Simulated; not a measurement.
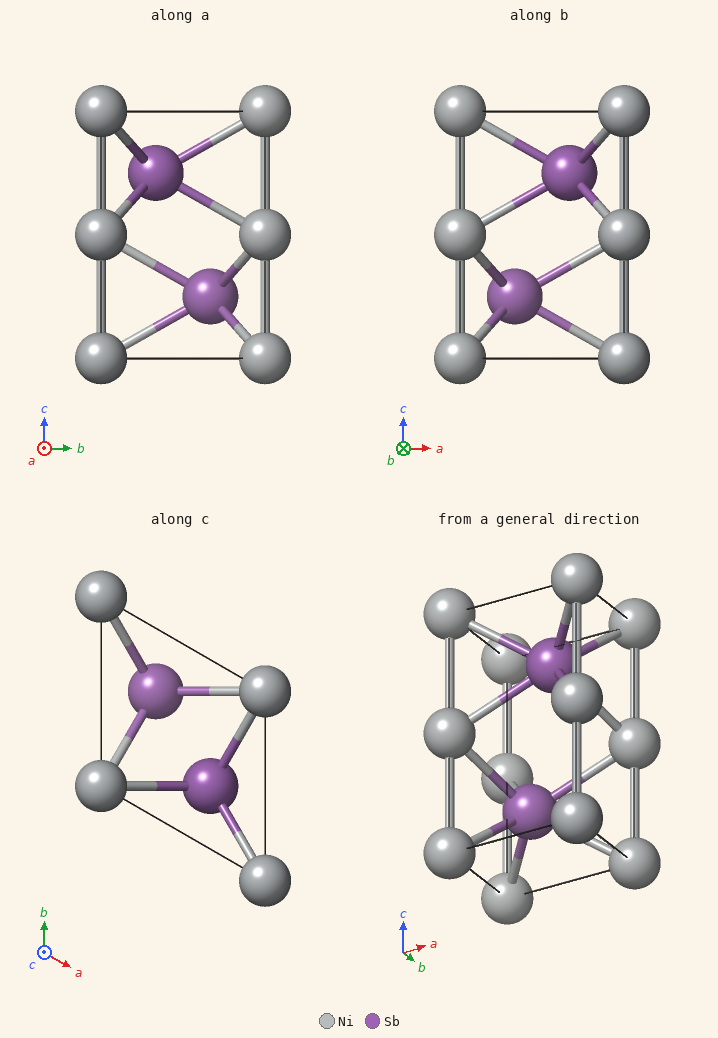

A ball-and-stick picture of a crystal structure, seen along the a axis, along the b axis, along the c axis and from a general direction. The edges of the conventional unit cell are marked.

Q: What is the chemical formula?

A: NiSb. The cell holds 2 Ni, 2 Sb, counting shared atoms by their share.

Q: State the lattice type.

A: Primitive hexagonal.

Q: Which of the 230 space groups is it?

A: P6_3/mmc (No. 194), with Ni on 2a and Sb on 2c.

Q: Identify the structure type.

A: Nickel arsenide (NiAs) type.

Q: Which atoms are bonded to Sb?

A: Each Sb has six Ni.

Q: In how many dimensions do the bonds extend?

A: The bonds build a three-dimensional framework.

It goes back to a structure as deposited in the Crystallography Open Database. Earlier steps of the study may have refined or changed the cell and positions. It was run through an electronic-structure code as a DFT input.

The PBE single point behind this (4 atoms in its input) needed 10 s (wall time) on one thread of Intel Xeon Platinum 8375C (Ice Lake), with a peak memory of 0.46 GiB. The host was shared with other jobs. The program was a development build.
